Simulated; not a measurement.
**Geometry relaxation, with input and output: Sn16HO32 (part 4 of 4)**

The same run, continued: Sn16HO32 (defect cell, 49 atoms in the cell); DFT PBE, scalar-relativistic, plane waves, PAW, spin-polarised; cutoff 420 eV, 2×2×1 k-mesh, Gaussian smearing of 0.05 eV, collinear spins. The structure derives from a Materials Project entry.

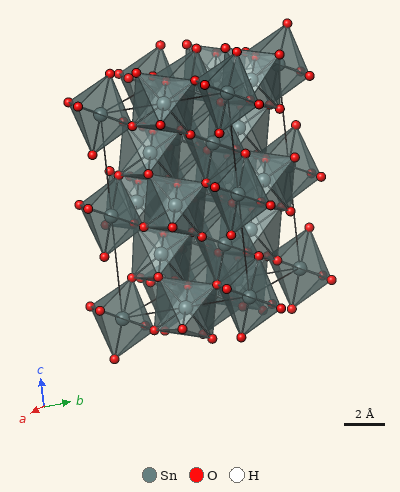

Figure 1. The geometry at step 8 of the log (polyhedral view of the cell of the calculation, seen slightly off an axis; polyhedra are completed across the faces of the cell).

## Trajectory as extended XYZ, continued
```
49
Lattice="-4.7880 -4.8666 3.2409 -4.7880 4.8666 3.2409 -9.5760 0.0000 -6.4818" Properties=species:S:1:pos:R:3:forces:R:3 step=5 energy=-114557.94327 accepted=F
Sn  -11.9437   -2.4347   -1.6030   -0.1279  -0.1302  -0.2134
Sn   -7.1813    2.4434   -1.6185    0.0347   0.0717   0.0223
Sn  -11.9555    2.4284   -1.6158    0.0150  -0.0112  -0.0098
Sn   -7.1824    2.4401    1.6188   -0.1816  -0.0378   0.1172
Sn   -2.1976   -2.5179    1.6328   -0.4490  -0.0213   0.0988
Sn   -7.1735   -2.4357   -1.6207    0.0074  -0.0020   0.0337
Sn   -7.2194   -2.4362    1.6218    0.0034  -0.2206   0.0270
Sn   -2.3720    2.4429    1.6264    0.0166  -0.0287  -0.0168
Sn    0.0227   -0.0063    0.0070    0.1465   0.4041  -0.1862
Sn   -9.5502    0.0090   -3.2322    0.0300   0.0702  -0.0695
Sn   -4.7972   -0.0001    3.2721    0.0792  -0.0447  -0.0057
Sn   -9.5728    0.0123   -0.0012   -0.0174  -0.0439   0.0238
Sn   -9.5636   -0.0045    3.2358    0.0123   0.2434   0.2379
Sn  -14.3156   -0.0325    0.0306    0.1364  -0.1466   0.1203
Sn   -4.7815   -0.0011   -3.2449   -0.0070  -0.0001  -0.0688
Sn   -4.8498    0.0411   -0.0558   -0.0949   0.1447  -0.0667
O   -12.9061   -3.3342   -3.2450    0.2367   0.0280  -0.0613
O    -8.1461    1.5473   -3.2361   -0.0083  -0.0541  -0.0103
O   -12.9281    1.5047   -3.2578   -0.0338  -0.2223  -0.0765
O    -8.1356    1.5362    0.0019    0.0502  -0.0491   0.0162
O    -8.1207    1.5339    3.2603    0.3209  -0.0421   0.0466
O   -12.9264    1.5267    0.0013    0.0201  -0.0338   0.0142
O    -8.1370   -3.3428    0.0022   -0.0682  -0.0849  -0.0151
O    -3.3552    1.5039    0.0243   -0.1166  -0.2740   0.0535
O   -10.5242   -3.9682   -1.6231    0.0271   0.0172   0.0336
O    -5.7658    0.9239   -1.6543    0.0265  -0.0148   0.0194
O   -10.5394    0.8983   -1.6230    0.0409   0.0153  -0.0087
O    -5.7315    0.8921    1.6289    0.2779  -0.1893  -0.0254
O   -15.2626    0.8476   -1.5855   -0.0179  -0.0322   0.0170
O   -10.5279    0.9074    1.6294   -0.0118   0.0673  -0.0465
O    -5.6663   -3.8609    1.6233   -0.0662  -0.2514   0.0736
O   -10.5456    0.8883   -4.8633    0.0554  -0.0677   0.0597
O   -13.3785   -0.9163   -1.6263    0.0303  -0.0590  -0.0092
O   -13.3711   -0.9005    1.6424   -0.0207  -0.0432   0.0216
O   -13.3896    3.9539   -1.6172   -0.0308  -0.0842   0.0028
O    -8.5980    3.9861    1.6326   -0.0843   0.0090   0.0080
O    -4.0081   -1.2396    1.5940    8.9352  14.3245   0.4603
O    -8.5911   -0.8965   -1.6101   -0.0047  -0.0352  -0.0621
O    -8.6010   -0.8948    1.6177    0.0079  -0.0694   0.0251
O    -8.5935   -0.8998    4.8598   -0.0280  -0.0686   0.0258
O   -10.9801   -1.5248   -3.2301   -0.0536   0.0850  -0.1613
O   -10.9948   -1.5227    0.0096   -0.0241   0.0303  -0.0195
O   -15.7748   -1.5359    0.0055   -0.0137   0.0233   0.0258
O   -10.9888   -1.5284    3.2498   -0.0342  -0.0310   0.0521
O    -6.1982    3.3321    3.2463    0.0609   0.1483   0.0026
O   -10.9876    3.3332    0.0033    0.0053   0.0389   0.0181
O    -6.2036   -1.5431    0.0181   -0.0027   0.2074  -0.1828
O    -6.1988   -1.5499    3.2275   -0.0907   0.1645   0.1141
H    -4.4149   -1.9242    1.5714   -8.9879 -13.7022  -0.4553
49
Lattice="-4.7880 -4.8666 3.2409 -4.7880 4.8666 3.2409 -9.5760 0.0000 -6.4818" Properties=species:S:1:pos:R:3:forces:R:3 step=7 energy=-114559.33544
Sn  -11.9375   -2.4345   -1.6182    0.0111   0.0022  -0.0239
Sn   -7.1726    2.4520   -1.6176   -0.0009   0.0224   0.0124
Sn  -11.9511    2.4135   -1.6180   -0.0146  -0.0188  -0.0347
Sn   -7.1847    2.4454    1.6282    0.0592   0.0329   0.0210
Sn   -2.2247   -2.4911    1.6265    0.1295   0.0723  -0.0238
Sn   -7.1763   -2.4423   -1.6199    0.0144   0.0327  -0.0228
Sn   -7.2419   -2.4531    1.6261   -0.0258   0.0111   0.0514
Sn   -2.3705    2.4288    1.6268    0.0208  -0.0198   0.0222
Sn    0.0482    0.0159    0.0020    0.0117  -0.0170   0.0480
Sn   -9.5355    0.0110   -3.2397    0.0027   0.0074  -0.0309
Sn   -4.8029    0.0071    3.2860   -0.0239   0.0421  -0.0486
Sn   -9.5645    0.0077    0.0014    0.0015  -0.0007  -0.0266
Sn   -9.5559    0.0094    3.2492   -0.0150  -0.0216   0.0220
Sn  -14.3110   -0.0468    0.0311   -0.0176  -0.0172  -0.0503
Sn   -4.7912   -0.0098   -3.2508   -0.0307  -0.0561  -0.0120
Sn   -4.8698    0.0558   -0.0622   -0.0253   0.0121   0.1313
O   -12.8705   -3.3388   -3.2600   -0.0323  -0.0360   0.0010
O    -8.1168    1.5314   -3.2415   -0.0015  -0.0259  -0.0088
O   -12.8937    1.4542   -3.2599    0.0380   0.0092   0.0076
O    -8.0972    1.5075    0.0071    0.0112  -0.0260   0.0149
O    -8.0674    1.5048    3.2702   -0.0146  -0.0191  -0.0125
O   -12.9049    1.4950    0.0006    0.0356  -0.0027   0.0209
O    -8.1314   -3.3716   -0.0009    0.0164  -0.0130   0.0077
O    -3.3352    1.4545    0.0324    0.0114  -0.0100  -0.0524
O   -10.5069   -3.9577   -1.6307    0.0145   0.0163   0.0294
O    -5.7536    0.9440   -1.6652    0.0317   0.0269   0.0044
O   -10.5055    0.9143   -1.6235    0.0040   0.0311   0.0152
O    -5.7023    0.9110    1.6375   -0.0133   0.0306  -0.0408
O   -15.2635    0.8715   -1.5735    0.0495   0.0065  -0.0032
O   -10.4988    0.9334    1.6338   -0.0007   0.0297   0.0243
O    -5.6522   -3.8387    1.6303    0.0833   0.0156  -0.0220
O   -10.5009    0.9150   -4.8669    0.0273   0.0120  -0.0160
O   -13.3980   -0.9412   -1.6264    0.0069  -0.0369   0.0045
O   -13.3897   -0.9278    1.6456   -0.0114  -0.0129   0.0092
O   -13.3953    3.9279   -1.6269   -0.0109  -0.0071   0.0078
O    -8.6387    3.9581    1.6332   -0.0100  -0.0096  -0.0068
O    -3.9773   -1.1549    1.5953   -0.1362  -0.6800  -0.0194
O    -8.6055   -0.9184   -1.6168    0.0040  -0.0455  -0.0098
O    -8.6272   -0.9198    1.6318   -0.0217  -0.0301  -0.0171
O    -8.6056   -0.9244    4.8637   -0.0668   0.0408   0.0078
O   -11.0039   -1.4846   -3.2503   -0.0266   0.0100   0.0236
O   -11.0112   -1.5012    0.0019    0.0044   0.0260   0.0120
O   -15.7866   -1.5329    0.0052   -0.0223   0.0056   0.0251
O   -11.0025   -1.5046    3.2621   -0.0193  -0.0112  -0.0126
O    -6.2063    3.3793    3.2430   -0.0710  -0.0377  -0.0111
O   -11.0066    3.3399    0.0014    0.0061   0.0386  -0.0050
O    -6.2410   -1.5093    0.0173    0.0060   0.0017  -0.0114
O    -6.2376   -1.5147    3.2313   -0.0128  -0.0346  -0.0120
H    -4.5487   -1.9890    1.5785    0.0238   0.6536   0.0106
49
Lattice="-4.7880 -4.8666 3.2409 -4.7880 4.8666 3.2409 -9.5760 0.0000 -6.4818" Properties=species:S:1:pos:R:3:forces:R:3 step=8 energy=-114559.36589
Sn  -11.9363   -2.4373   -1.6212   -0.0053  -0.0070   0.0232
Sn   -7.1714    2.4521   -1.6177   -0.0039  -0.0046  -0.0015
Sn  -11.9510    2.4116   -1.6187    0.0093  -0.0014   0.0060
Sn   -7.1856    2.4471    1.6306   -0.0100   0.0100  -0.0278
Sn   -2.2303   -2.4903    1.6249   -0.1075   0.0126   0.0088
Sn   -7.1705   -2.4408   -1.6205    0.0075  -0.0003   0.0244
Sn   -7.2424   -2.4520    1.6272   -0.0602  -0.0534  -0.0040
Sn   -2.3649    2.4287    1.6274    0.0051   0.0087  -0.0236
Sn    0.0498    0.0112    0.0048   -0.0018   0.0349  -0.0308
Sn   -9.5361    0.0085   -3.2412    0.0171   0.0087   0.0136
Sn   -4.7995    0.0140    3.2834   -0.0036  -0.0396  -0.0180
Sn   -9.5638    0.0067   -0.0007    0.0052   0.0000   0.0114
Sn   -9.5555    0.0071    3.2502   -0.0151   0.0251   0.0089
Sn  -14.3081   -0.0468    0.0279   -0.0007  -0.0047   0.0118
Sn   -4.7901   -0.0123   -3.2503    0.0141   0.0135   0.0030
Sn   -4.8676    0.0610   -0.0561    0.0125  -0.0318   0.0065
O   -12.8468   -3.3690   -3.2584    0.0167  -0.0016   0.0185
O    -8.0974    1.5100   -3.2423    0.0033  -0.0041  -0.0026
O   -12.8701    1.4382   -3.2627    0.0117   0.0013   0.0056
O    -8.0755    1.4854    0.0089    0.0031  -0.0005  -0.0030
O    -8.0412    1.4742    3.2656    0.0164   0.0069  -0.0188
O   -12.8777    1.4744    0.0037    0.0063  -0.0025  -0.0036
O    -8.1043   -3.3943    0.0001   -0.0033  -0.0032  -0.0079
O    -3.3114    1.4356    0.0303   -0.0087  -0.0069  -0.0004
O   -10.4839   -3.9384   -1.6293    0.0124   0.0004   0.0056
O    -5.7248    0.9702   -1.6632    0.0105  -0.0061   0.0024
O   -10.4852    0.9339   -1.6238    0.0037   0.0050  -0.0073
O    -5.6832    0.9322    1.6362   -0.0029   0.0069  -0.0084
O   -15.2273    0.9063   -1.5753   -0.0059   0.0018   0.0031
O   -10.4781    0.9517    1.6355    0.0018   0.0076  -0.0008
O    -5.6152   -3.8040    1.6302   -0.0253  -0.0210   0.0028
O   -10.4746    0.9363   -4.8682   -0.0011  -0.0047   0.0015
O   -13.4144   -0.9606   -1.6291   -0.0045  -0.0061   0.0024
O   -13.4087   -0.9490    1.6452   -0.0078   0.0030   0.0015
O   -13.4171    3.9030   -1.6254   -0.0005  -0.0030  -0.0020
O    -8.6590    3.9392    1.6356    0.0026   0.0020  -0.0014
O    -4.0093   -1.1937    1.5965    0.1053  -0.0100  -0.0137
O    -8.6229   -0.9415   -1.6190   -0.0095  -0.0022  -0.0109
O    -8.6507   -0.9442    1.6301   -0.0018  -0.0022   0.0013
O    -8.6294   -0.9461    4.8651   -0.0135   0.0095   0.0102
O   -11.0319   -1.4618   -3.2529   -0.0043   0.0073  -0.0066
O   -11.0290   -1.4828    0.0005   -0.0061   0.0018  -0.0063
O   -15.8046   -1.5118    0.0063   -0.0046   0.0013   0.0065
O   -11.0220   -1.4871    3.2640    0.0019  -0.0015   0.0036
O    -6.2382    3.4032    3.2449    0.0023   0.0008   0.0085
O   -11.0238    3.3612   -0.0003   -0.0050  -0.0008  -0.0010
O    -6.2538   -1.4915    0.0175   -0.0153   0.0078   0.0010
O    -6.2490   -1.5001    3.2312   -0.0188   0.0079   0.0006
H    -4.6404   -1.9664    1.5829    0.0792   0.0329   0.0078
49
Lattice="-4.7880 -4.8666 3.2409 -4.7880 4.8666 3.2409 -9.5760 0.0000 -6.4818" Properties=species:S:1:pos:R:3:forces:R:3 step=9 energy=-114559.36416 accepted=F
Sn  -11.9364   -2.4387   -1.6188    0.0241   0.0266  -0.0299
Sn   -7.1710    2.4484   -1.6188   -0.0035   0.0034   0.0009
Sn  -11.9491    2.4130   -1.6176   -0.0290  -0.0032  -0.0277
Sn   -7.1847    2.4475    1.6270    0.0522  -0.0069   0.0298
Sn   -2.2331   -2.4986    1.6266    0.0968   0.0481  -0.0046
Sn   -7.1697   -2.4385   -1.6187   -0.0242   0.0007  -0.0629
Sn   -7.2481   -2.4598    1.6268   -0.0533   0.0233   0.0283
Sn   -2.3681    2.4340    1.6254   -0.0185  -0.0272   0.0617
Sn    0.0424    0.0148    0.0037   -0.0063  -0.0768   0.0634
Sn   -9.5363    0.0081   -3.2417   -0.0346  -0.0286  -0.0270
Sn   -4.8001    0.0122    3.2836    0.0364   0.0830   0.0267
Sn   -9.5631    0.0051    0.0005   -0.0073   0.0086  -0.0319
Sn   -9.5612    0.0104    3.2499    0.0243  -0.0408  -0.0088
Sn  -14.3067   -0.0480    0.0300   -0.0047   0.0050  -0.0198
Sn   -4.7877   -0.0116   -3.2501   -0.0306  -0.0215  -0.0211
Sn   -4.8664    0.0559   -0.0573    0.0048   0.0663   0.0123
O   -12.8512   -3.3683   -3.2548   -0.0327  -0.0002  -0.0450
O    -8.0940    1.5045   -3.2426    0.0081   0.0089   0.0007
O   -12.8679    1.4383   -3.2591   -0.0109   0.0034  -0.0150
O    -8.0727    1.4811    0.0068    0.0020   0.0028   0.0150
O    -8.0453    1.4772    3.2623   -0.0436  -0.0125   0.0393
O   -12.8723    1.4704    0.0025   -0.0036  -0.0013   0.0205
O    -8.1072   -3.3937   -0.0049    0.0148   0.0053   0.0151
O    -3.3179    1.4367    0.0322    0.0203   0.0228  -0.0108
O   -10.4772   -3.9343   -1.6280   -0.0175  -0.0002  -0.0051
O    -5.7213    0.9682   -1.6625   -0.0027   0.0068  -0.0237
O   -10.4804    0.9379   -1.6246    0.0054  -0.0065   0.0132
O    -5.6817    0.9298    1.6340   -0.0181  -0.0009   0.0051
O   -15.2322    0.9000   -1.5736    0.0204  -0.0176   0.0113
O   -10.4745    0.9587    1.6342   -0.0097  -0.0024   0.0169
O    -5.6466   -3.8339    1.6304    0.0495   0.0695  -0.0024
O   -10.4802    0.9366   -4.8673    0.0122   0.0123  -0.0173
O   -13.4210   -0.9678   -1.6283    0.0065   0.0018   0.0086
O   -13.4109   -0.9534    1.6462    0.0031  -0.0033   0.0071
O   -13.4188    3.9035   -1.6272   -0.0051   0.0145   0.0051
O    -8.6569    3.9382    1.6342   -0.0011   0.0005  -0.0071
O    -3.9670   -1.1679    1.5951   -0.1148  -0.0712   0.0013
O    -8.6294   -0.9464   -1.6215    0.0306  -0.0115   0.0306
O    -8.6551   -0.9470    1.6318   -0.0020  -0.0013  -0.0057
O    -8.6337   -0.9401    4.8669    0.0245  -0.0077  -0.0292
O   -11.0337   -1.4629   -3.2533   -0.0041  -0.0221   0.0163
O   -11.0336   -1.4795    0.0003    0.0004  -0.0022   0.0146
O   -15.8084   -1.5083    0.0076    0.0180   0.0086  -0.0114
O   -11.0208   -1.4909    3.2600   -0.0047   0.0080  -0.0001
O    -6.2337    3.3934    3.2483   -0.0051  -0.0074  -0.0322
O   -11.0262    3.3652    0.0007    0.0095   0.0080   0.0105
O    -6.2583   -1.4880    0.0221    0.0343  -0.0367   0.0262
O    -6.2553   -1.4957    3.2258    0.0398  -0.0352  -0.0340
H    -4.5992   -1.9350    1.5863   -0.0504   0.0068  -0.0079
49
Lattice="-4.7880 -4.8666 3.2409 -4.7880 4.8666 3.2409 -9.5760 0.0000 -6.4818" Properties=species:S:1:pos:R:3:forces:R:3 step=10 energy=-114559.36918
Sn  -11.9363   -2.4372   -1.6200    0.0001   0.0009   0.0009
Sn   -7.1713    2.4504   -1.6180   -0.0019   0.0005  -0.0038
Sn  -11.9505    2.4121   -1.6186   -0.0037  -0.0018  -0.0036
Sn   -7.1835    2.4478    1.6288   -0.0011   0.0014  -0.0005
Sn   -2.2326   -2.4923    1.6255   -0.0012   0.0009   0.0018
Sn   -7.1705   -2.4397   -1.6197    0.0009   0.0007  -0.0010
Sn   -7.2496   -2.4582    1.6276   -0.0014  -0.0014   0.0024
Sn   -2.3657    2.4313    1.6266    0.0047  -0.0016   0.0014
Sn    0.0469    0.0128    0.0040    0.0007   0.0013   0.0027
Sn   -9.5360    0.0079   -3.2415    0.0003   0.0019  -0.0013
Sn   -4.7996    0.0135    3.2834   -0.0009   0.0014   0.0073
Sn   -9.5636    0.0069    0.0000   -0.0024  -0.0016  -0.0048
Sn   -9.5577    0.0101    3.2503   -0.0016  -0.0035   0.0014
Sn  -14.3083   -0.0467    0.0288    0.0002  -0.0023  -0.0039
Sn   -4.7901   -0.0128   -3.2508   -0.0001  -0.0013   0.0011
Sn   -4.8674    0.0575   -0.0563   -0.0006  -0.0005   0.0001
O   -12.8486   -3.3684   -3.2568   -0.0020  -0.0014  -0.0034
O    -8.0950    1.5071   -3.2425    0.0008  -0.0026   0.0015
O   -12.8690    1.4382   -3.2615    0.0034   0.0040  -0.0013
O    -8.0733    1.4834    0.0085    0.0027   0.0007   0.0017
O    -8.0432    1.4765    3.2638   -0.0001   0.0003  -0.0011
O   -12.8757    1.4726    0.0033    0.0027  -0.0003   0.0034
O    -8.1060   -3.3956   -0.0029    0.0003  -0.0008  -0.0005
O    -3.3145    1.4350    0.0323   -0.0013   0.0003  -0.0019
O   -10.4815   -3.9364   -1.6288    0.0018  -0.0003   0.0006
O    -5.7221    0.9698   -1.6629    0.0000   0.0004  -0.0048
O   -10.4820    0.9368   -1.6241   -0.0003  -0.0007  -0.0009
O    -5.6828    0.9308    1.6351   -0.0041   0.0008  -0.0022
O   -15.2307    0.9035   -1.5748    0.0039   0.0008   0.0040
O   -10.4767    0.9552    1.6349   -0.0029   0.0035   0.0049
O    -5.6266   -3.8142    1.6303   -0.0024   0.0002   0.0038
O   -10.4766    0.9364   -4.8678    0.0046  -0.0015  -0.0048
O   -13.4177   -0.9636   -1.6283   -0.0001   0.0006   0.0035
O   -13.4113   -0.9521    1.6454   -0.0007   0.0017   0.0021
O   -13.4177    3.9033   -1.6263   -0.0020   0.0001  -0.0001
O    -8.6574    3.9392    1.6345    0.0001  -0.0007  -0.0032
O    -3.9891   -1.1836    1.5956    0.0028   0.0005  -0.0015
O    -8.6257   -0.9439   -1.6191    0.0050  -0.0029   0.0011
O    -8.6541   -0.9460    1.6310   -0.0011   0.0013   0.0004
O    -8.6300   -0.9430    4.8649   -0.0040   0.0035  -0.0010
O   -11.0331   -1.4619   -3.2527    0.0005  -0.0018  -0.0008
O   -11.0317   -1.4805    0.0006    0.0000   0.0019   0.0030
O   -15.8063   -1.5099    0.0068    0.0012   0.0007   0.0019
O   -11.0213   -1.4877    3.2621    0.0001   0.0026   0.0018
O    -6.2353    3.3991    3.2458   -0.0006  -0.0013  -0.0033
O   -11.0258    3.3631    0.0003    0.0000   0.0011   0.0013
O    -6.2548   -1.4928    0.0214   -0.0025  -0.0021   0.0003
O    -6.2500   -1.5010    3.2269   -0.0013  -0.0009  -0.0037
H    -4.6225   -1.9517    1.5857    0.0034  -0.0024  -0.0009
```

Timing: the run behind this (49 atoms in its input) took 4.4 min of wall time on 4 threads of Arm Neoverse V2, with a peak memory of 3.2 GiB. The command was `dft run input.yaml --threads 4 --pin off --max-ram 10240MiB --backend cpu --events-out ev --progress --plain --runs-dir out`. The host was shared, so the time is rough. The program was a development build.
